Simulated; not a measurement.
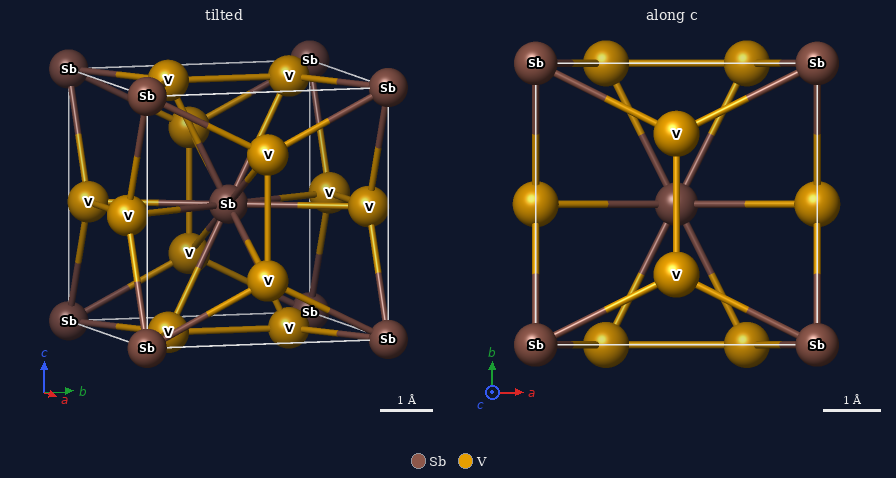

This ball-and-stick model is shown slightly off an axis and along the c axis. Atoms at the boundary of the conventional unit cell (the box) are drawn once for each face, edge or corner they touch. Cell: a = 4.94 Å, b = 4.94 Å, c = 4.94 Å, α = 90.00°, β = 90.00°, γ = 90.00°.

The model is a structure as deposited in the Crystallography Open Database, scaled to 100.1 % of the listed volume; its atoms and cell weren't optimised. It went into a calculation with the program.

What is this?

Answer. Formula: V3Sb. It is primitive cubic, space group Pm-3n (No. 223). This arrangement goes by the name Cr₃Si (A15) type. Atoms per cell: 8 (6 V, 2 Sb). Each Sb atom is coordinated by twelve V at about 2.8 Å. Around each V lie four Sb and two V (about 2.8 Å to Sb, 2.5 Å to V). Some metal-metal contacts may not be counted. The bonds build a three-dimensional framework.

Method: DFT, PAW plane waves, r2SCAN; a cutoff energy of 500 eV, a 7×7×7 grid in reciprocal space, Fermi-Dirac smearing of 0.1 eV, no spin polarisation.

What does the calculation say: metal or gapped?

Answer. No gap: in this calculation bands cross the Fermi level.

State the Bader charges by element.

Answer. V +0.45 e; Sb -1.36 e.

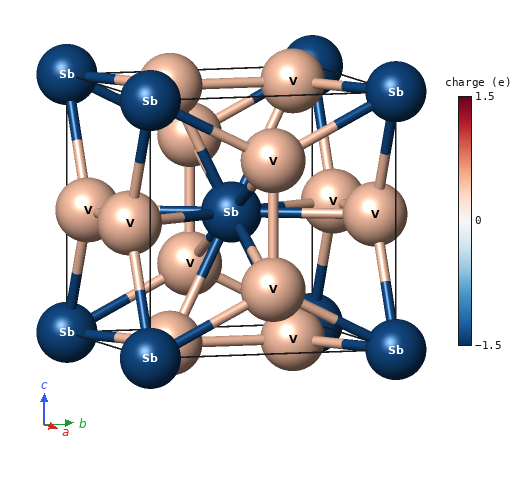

The atoms coloured by those charges. The run's cell of 8 atoms is drawn.

Can this geometry be taken as optimised?

Answer. No. All forces vanish to within 0.01 eV/Å. The pressure is -3.9 GPa, so the cell would contract.

Time and hardware: the run behind this (8 atoms in its input) took 51 s (wall time) on one thread (processor not recorded). The program was a development build.
